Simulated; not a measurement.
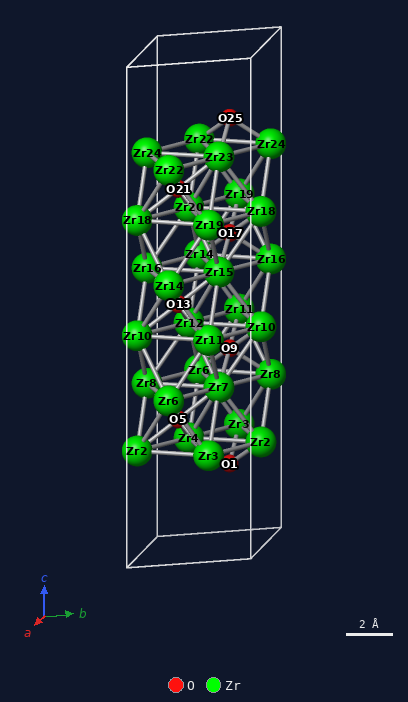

Figure 1. The input geometry (ball-and-stick view of the cell of the calculation, with the vacuum cut short, seen slightly off an axis; atoms are numbered from 1 in the order of the input). An atom can appear more than once, as a periodic image. Near neighbours in the periodic cell (some may lie outside the picture): O has 3 Zr at 2.28 Å; Zr has 2 O at 2.28 Å and 9 Zr at 3.18 to 3.32 Å; O has 6 Zr at 2.28 Å; Zr has 2 O at 2.28 Å and 12 Zr at 3.18 to 3.32 Å.

**Zr$_{18}$O$_{7}$: single-point calculation (part 1 of 2)**

System: Zr$_{18}$O$_{7}$ (slab, 25 atoms in the cell).
Method: DFT, PBE, plane waves, PAW, no spin polarisation.

The structure derives from an entry of the Crystallography Open Database. Some settings of this run were made unusual or wrong on purpose. Figures and captions count atoms from 1; the log counts them from 0 in places.

### Input file
```yaml
crystal:
  lattice:
    - [5.650312604, 0.0, 0.0]
    - [-2.825156302, 4.8933142544, 0.0]
    - [0.0, 0.0, 30.6460554638]
  atoms:
    - { symbol: O, position: [0.3333333333, 0.6666666667, 0.2447297013] }
    - { symbol: Zr, position: [0.6606306426, 0.0, 0.2872747511] }
    - { symbol: Zr, position: [0.0, 0.6606306426, 0.2872747511] }
    - { symbol: Zr, position: [0.3393693574, 0.3393693574, 0.2872747511] }
    - { symbol: O, position: [0.6666666667, 0.3333333333, 0.3298198009] }
    - { symbol: Zr, position: [0.0, 0.3393693574, 0.3723648507] }
    - { symbol: Zr, position: [0.6606306426, 0.6606306426, 0.3723648507] }
    - { symbol: Zr, position: [0.3393693574, 0.0, 0.3723648507] }
    - { symbol: O, position: [0.3333333333, 0.6666666667, 0.4149099004] }
    - { symbol: Zr, position: [0.6606306426, 0.0, 0.4574549502] }
    - { symbol: Zr, position: [0.0, 0.6606306426, 0.4574549502] }
    - { symbol: Zr, position: [0.3393693574, 0.3393693574, 0.4574549502] }
    - { symbol: O, position: [0.6666666667, 0.3333333333, 0.5] }
    - { symbol: Zr, position: [0.0, 0.3393693574, 0.5425450498] }
    - { symbol: Zr, position: [0.6606306426, 0.6606306426, 0.5425450498] }
    - { symbol: Zr, position: [0.3393693574, 0.0, 0.5425450498] }
    - { symbol: O, position: [0.3333333333, 0.6666666667, 0.5850900996] }
    - { symbol: Zr, position: [0.6606306426, 0.0, 0.6276351493] }
    - { symbol: Zr, position: [0.0, 0.6606306426, 0.6276351493] }
    - { symbol: Zr, position: [0.3393693574, 0.3393693574, 0.6276351493] }
    - { symbol: O, position: [0.6666666667, 0.3333333333, 0.6701801991] }
    - { symbol: Zr, position: [0.0, 0.3393693574, 0.7127252489] }
    - { symbol: Zr, position: [0.6606306426, 0.6606306426, 0.7127252489] }
    - { symbol: Zr, position: [0.3393693574, 0.0, 0.7127252489] }
    - { symbol: O, position: [0.3333333333, 0.6666666667, 0.7552702987] }
basis:
  ecutwfc: 420
kpoints:
  mp_grid: { grid: [6, 6, 1] }
hamiltonian:
  xc: pbe
scf:
  occupations: { method: fixed }
  max_iter: 80
output:
  forces: true
  eigenvalues: true
  stress: true
efield:
  axis: 3
  dipole_correction: true
  ramp_width: 0.04
```

Run on 4 threads of Intel Xeon (Sapphire Rapids), 32 GiB of memory available, shared host.

Command:
```bash
dft run input.yaml --threads 4 --pin off --max-ram 10240MiB --backend cpu --events-out ev --progress --plain --runs-dir out
```

### What the program printed
```
Engine: dft, x86_64-unknown-linux-gnu
Pseudopotentials: kind: paw
Pseudopotential: O, paw, valence charge 6, recommended cutoff 420 eV (normal), O.paw
Pseudopotential: Zr, paw, valence charge 12, recommended cutoff 420 eV (normal), Zr.paw
Functional definition: PBE
  parameter kappa = 0.804
  parameter beta = 0.06672455060314922
  exchange = pbe_x(kappa = kappa, mu = beta*pi^2/3)
  correlation = pbe_c(beta = beta)
Crystal: 25 atoms, lattice volume = 847.325 Å³
Basis set: ecut = 420 eV, 16615 PW (Γ), exchange–correlation on 80×80×432 points (8 copies of the dense FFT grid, shifted against one another)
Bands: 155, of which v1, the nominal top of the filled ones, is band 129 counted from 1 (128 counted from 0)
Symmetry: 3 space group operations
k-points: 8 of 36 (time reversal used)
Non-local potential: O, projectors of the file, l = 0: 2, l = 1: 2, l = 2: 1
Non-local potential: Zr, projectors of the file, l = 0: 3, l = 1: 2, l = 2: 2, l = 3: 2
PAW form: soft (Blöchl's): semilocal exchange-correlation on the pseudo side does not see the compensation charge
PAW one-centre angular grid: O, 110 points (default); XC on 64 Gauss nodes
PAW one-centre angular grid: Zr, 590 points (default); XC on 64 Gauss nodes
Initial density: superposition of atomic densities (neutral atoms: chi_scale 0, normalization atom), corrected by the library's trained network
Initial wavefunctions: pseudopotential atomic-orbital guess
Functional: x = pbe(κ = 0.804, μ = 0.2195149727645171), c = pbe(β = 0.06672455060314922)
SCF iter   1: F=—  HF=-79296.006272 eV  |F-HF|=—  |Δ(HF+E_count)|=         —  Δρ=7.50e-3  dr2=4.17e0  ethr=1.77e-3  p=0.000 e·Å  D=2.38e-13 V/Å  ΔV_dip=-0.00 eV  dr2_dipole=6.89e-7  V_vac-E_F(+/−)=4.16/4.16 eV  ⟨swp⟩=5.8  Hψ=4765  notcnv=0  defer=181
efield: sawtooth ramp at fractional position 0.9800 (placed from the atoms, in the widest stretch of the axis that holds none; the zero of the levels goes with the place), width 0.0400; the density the first Hamiltonian is built on has a dipole p = 0.000 e·Å; the dipole correction subtracts the counter field D = 2.38e-13 V/Å, which shifts the + side's vacuum level by -0.00 eV against the − side's; the planar-averaged density in the ramp window peaks in size at 3.4e-5 e/Å³
preconditioner: auto → Resta (q_TF=auto, 2.238 Å⁻¹)  ε∞=8.6  [insulator: Δε(μ)=0.070 eV  Ē_g=4.612 eV  n_scr=140 (ndim 8)  ℏωp=12.8 eV  f_vac=0.435  ε∞_Penn≈8.6  vacuum switching on, ρ_ref=1.5e-3 e/Å³]
SCF iter   2: F=—  HF=-79296.446550 eV  |F-HF|=—  |Δ(HF+E_count)|=   4.40e-1  Δρ=1.02e-2  dr2=3.22e1  ethr=1.62e-3  p=-0.000 e·Å  D=-3.25e-5 V/Å  ΔV_dip=0.00 eV  dr2_dipole=1.47e-4  V_vac-E_F(+/−)=4.44/4.44 eV  ⟨swp⟩=2.4  Hψ=1597  notcnv=0  defer=173  κ⁻¹=1.0e0(r=1)
density mixer auto → broyden: gapped, with many states about μ (density of states about μ 1.68 of a free-electron gas's, 140 screened modes)
SCF iter   3: F=—  HF=-79295.864256 eV  |F-HF|=—  |Δ(HF+E_count)|=   5.82e-1  Δρ=3.08e-3  dr2=1.13e-1  ethr=1.62e-3  p=0.000 e·Å  D=8.35e-5 V/Å  ΔV_dip=-0.00 eV  dr2_dipole=3.61e-3  V_vac-E_F(+/−)=4.26/4.26 eV  ⟨swp⟩=2.9  Hψ=1472  notcnv=0  defer=186  κ⁻¹=4.3e-3(r=2)
SCF iter   4: F=—  HF=-79295.869071 eV  |F-HF|=—  |Δ(HF+E_count)|=   4.82e-3  Δρ=2.08e-3  dr2=1.21e0  ethr=4.38e-5  p=-0.008 e·Å  D=-1.67e-3 V/Å  ΔV_dip=0.05 eV  dr2_dipole=9.87e-1  V_vac-E_F(+/−)=4.32/4.27 eV  ⟨swp⟩=2.5  Hψ=1727  notcnv=0  defer=191  κ⁻¹=3.9e-3(r=3)
SCF iter   5: F=—  HF=-79295.864107 eV  |F-HF|=—  |Δ(HF+E_count)|=   4.96e-3  Δρ=1.66e-3  dr2=2.20e-1  ethr=4.38e-5  p=0.003 e·Å  D=6.33e-4 V/Å  ΔV_dip=-0.02 eV  dr2_dipole=1.54e-1  V_vac-E_F(+/−)=4.29/4.31 eV  ⟨swp⟩=1.6  Hψ=1099  notcnv=0  defer=190  κ⁻¹=2.2e-4(r=4)
SCF iter   6: F=—  HF=-79295.864336 eV  |F-HF|=—  |Δ(HF+E_count)|=   2.29e-4  Δρ=6.09e-4  dr2=6.58e-3  ethr=4.38e-5  p=-0.000 e·Å  D=-3.51e-5 V/Å  ΔV_dip=0.00 eV  dr2_dipole=5.46e-4  V_vac-E_F(+/−)=4.33/4.33 eV  ⟨swp⟩=1.9  Hψ=1107  notcnv=0  defer=191  κ⁻¹=1.7e-4(r=5)
SCF iter   7: F=—  HF=-79295.865369 eV  |F-HF|=—  |Δ(HF+E_count)|=   1.03e-3  Δρ=3.28e-4  dr2=4.41e-3  ethr=2.55e-6  p=0.001 e·Å  D=1.10e-4 V/Å  ΔV_dip=-0.00 eV  dr2_dipole=8.55e-4  V_vac-E_F(+/−)=4.34/4.34 eV  ⟨swp⟩=2.0  Hψ=1510  notcnv=0  defer=191  κ⁻¹=6.0e-5(r=6)
SCF iter   8: F=—  HF=-79295.865420 eV  |F-HF|=—  |Δ(HF+E_count)|=   5.09e-5  Δρ=2.24e-4  dr2=1.04e-3  ethr=1.71e-6  p=0.000 e·Å  D=5.52e-8 V/Å  ΔV_dip=-0.00 eV  dr2_dipole=6.28e-6  V_vac-E_F(+/−)=4.34/4.34 eV  ⟨swp⟩=2.0  Hψ=1130  notcnv=0  defer=181  κ⁻¹=1.5e-6(r=7)
SCF iter   9: F=—  HF=-79295.865693 eV  |F-HF|=—  |Δ(HF+E_count)|=   2.72e-4  Δρ=1.43e-4  dr2=5.97e-4  ethr=4.01e-7  p=-0.000 e·Å  D=-9.39e-7 V/Å  ΔV_dip=0.00 eV  dr2_dipole=1.21e-5  V_vac-E_F(+/−)=4.34/4.34 eV  ⟨swp⟩=2.0  Hψ=1535  notcnv=0  defer=176  κ⁻¹=8.3e-7(r=8)
SCF iter  10: F=—  HF=-79295.865702 eV  |F-HF|=—  |Δ(HF+E_count)|=   9.55e-6  Δρ=5.22e-5  dr2=7.86e-5  ethr=2.31e-7  p=-0.000 e·Å  D=-5.17e-6 V/Å  ΔV_dip=0.00 eV  dr2_dipole=1.08e-6  V_vac-E_F(+/−)=4.34/4.34 eV  ⟨swp⟩=2.0  Hψ=1356  notcnv=0  defer=164  κ⁻¹=1.3e-6(r=8)
SCF iter  11: F=—  HF=-79295.866532 eV  |F-HF|=—  |Δ(HF+E_count)|=   8.30e-4  Δρ=3.50e-5  dr2=3.36e-5  ethr=3.05e-8  p=0.000 e·Å  D=3.69e-7 V/Å  ΔV_dip=-0.00 eV  dr2_dipole=5.05e-7  V_vac-E_F(+/−)=4.34/4.34 eV  ⟨swp⟩=2.0  Hψ=1692  notcnv=0  defer=162  κ⁻¹=9.0e-7(r=8)
SCF iter  12: F=—  HF=-79295.866539 eV  |F-HF|=—  |Δ(HF+E_count)|=   6.93e-6  Δρ=2.19e-5  dr2=1.88e-5  ethr=1.30e-8  p=0.000 e·Å  D=4.29e-7 V/Å  ΔV_dip=-0.00 eV  dr2_dipole=5.22e-8  V_vac-E_F(+/−)=4.33/4.33 eV  ⟨swp⟩=2.0  Hψ=1531  notcnv=0  defer=162  κ⁻¹=1.6e-6(r=8)
SCF iter  13: F=—  HF=-79295.866540 eV  |F-HF|=—  |Δ(HF+E_count)|=   7.52e-7  Δρ=1.52e-5  dr2=5.65e-6  ethr=7.28e-9  p=0.000 e·Å  D=2.77e-6 V/Å  ΔV_dip=-0.00 eV  dr2_dipole=2.85e-7  V_vac-E_F(+/−)=4.33/4.33 eV  ⟨swp⟩=2.0  Hψ=1365  notcnv=0  defer=162  κ⁻¹=9.9e-6(r=8)
SCF iter  14: F=—  HF=-79295.866540 eV  |F-HF|=—  |Δ(HF+E_count)|=   2.14e-7  Δρ=6.26e-6  dr2=2.13e-6  ethr=2.19e-9  p=0.000 e·Å  D=5.09e-7 V/Å  ΔV_dip=-0.00 eV  dr2_dipole=3.80e-7  V_vac-E_F(+/−)=4.33/4.33 eV  ⟨swp⟩=2.0  Hψ=1523  notcnv=0  defer=162  κ⁻¹=6.6e-5(r=8)
SCF iter  15: F=—  HF=-79295.866540 eV  |F-HF|=—  |Δ(HF+E_count)|=   3.03e-8  Δρ=7.07e-6  dr2=1.95e-5  ethr=8.26e-10  p=0.000 e·Å  D=6.91e-6 V/Å  ΔV_dip=-0.00 eV  dr2_dipole=1.53e-5  V_vac-E_F(+/−)=4.33/4.33 eV  ⟨swp⟩=1.9  Hψ=1106  notcnv=0  defer=162  κ⁻¹=1.5e-4(r=8)
SCF iter  16: F=—  HF=-79295.866539 eV  |F-HF|=—  |Δ(HF+E_count)|=   1.80e-7  Δρ=4.64e-6  dr2=5.52e-7  ethr=8.26e-10  p=0.000 e·Å  D=2.43e-7 V/Å  ΔV_dip=-0.00 eV  dr2_dipole=1.18e-7  V_vac-E_F(+/−)=4.33/4.33 eV  ⟨swp⟩=1.4  Hψ=1091  notcnv=0  defer=162  κ⁻¹=3.5e-5(r=8)
SCF iter  17: F=—  HF=-79295.866539 eV  |F-HF|=—  |Δ(HF+E_count)|=   9.35e-8  Δρ=2.36e-6  dr2=1.62e-7  ethr=2.14e-10  p=-0.000 e·Å  D=-4.78e-7 V/Å  ΔV_dip=0.00 eV  dr2_dipole=7.57e-8  V_vac-E_F(+/−)=4.33/4.33 eV  ⟨swp⟩=2.5  Hψ=1384  notcnv=0  defer=162  κ⁻¹=3.2e-5(r=8)
SCF iter  18: F=-79295.866539 eV  HF=-79295.866539 eV  |F-HF|=6.78e-8  |Δ(HF+E_count)|=   3.29e-9  Δρ=1.20e-6  dr2=7.00e-8  ethr=3.88e-11  p=0.000 e·Å  D=3.26e-7 V/Å  ΔV_dip=-0.00 eV  dr2_dipole=3.29e-8  V_vac-E_F(+/−)=4.33/4.33 eV  ⟨swp⟩=19.0  Hψ=6371  notcnv=0
SCF 1 converged in 18 iterations: F = -79295.866539 eV  dr2 = 7.00e-8
  greatest PAW one-centre occupation: 0.996 electrons in one spin orbital (limit 2), on the Zr atom at site 23 (counted from 0), in its partial waves of l = 0
```

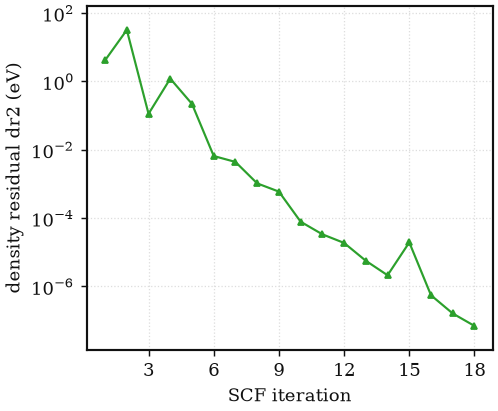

Figure 2. Convergence of the self-consistent field: density residual dr2 against the SCF iteration. The residual falls unevenly and jumps up by a factor of two or more 3 times on the way down.

```
SCF converged after 18 iterations
Stability not checked: this state was not tested for a lower state beside it, because the mixer in use, unlike msr1, does not test its closes by its own steps (another_mixer; see scf.mixing.algorithm and scf.lower_state_search)
Free energy (F): -79295.866539 eV
Harris-Foulkes:  -79295.866539 eV  (|F-HF|=6.78e-8)
Internal energy: -79295.866539 eV  (E = F + TS)
E sigma→0 (E₀):  -79295.866539 eV
Fermi energy:    5.594054 eV
Dipole field:    D = -0.000118 V/Å  (p = -0.000554 e·Å, saw-weighted, corrected)
Work function:   Φ+ = 4.3298 eV   Φ− = 4.3261 eV
Levels:          The Fermi level and band energies are counted from a zero that moves with the ramp; work functions are not
--- Per-component energies (eV) ---
  E_band       = -3844.229519
  E_kinetic    = 7210.840292
  E_local      = -269489.379115  (includes V_loc(G=0)·N_el)
  E_nonlocal   = 1769.877181
  E_hartree    = 131224.782519
  E_xc         = -3424.862717
  E_vxc        = -4094.022769  (∫ρ·V_xc dr)
  E_paw        = -54274.463887  (= ΣΔE_a)
  E_vpaw       = -1691.124930  (= ΣTr[D̂ρ^β])
  E_aug_tail   = 0.017287  (compensation charges beyond the density's cutoff)
  E_efield     = 0.000000  (sawtooth field / dipole correction)
  E_vefield    = 0.000000  (∫n·V_field dr)
  E_ewald      = 107687.321901
  E_smearing   = -0.000000  (= −TS)
  E_closure    = 0.000000  (closes the sum)
  Σ components = -79295.866539   (vs F -79295.866539, Δ=0.00e0)
```

Time and hardware: the run behind this (25 atoms in its input) took 34 s of wall time on 4 threads of Intel Xeon Platinum 8488C (Sapphire Rapids). The machine was shared, so the time is rough. The program was a development build.
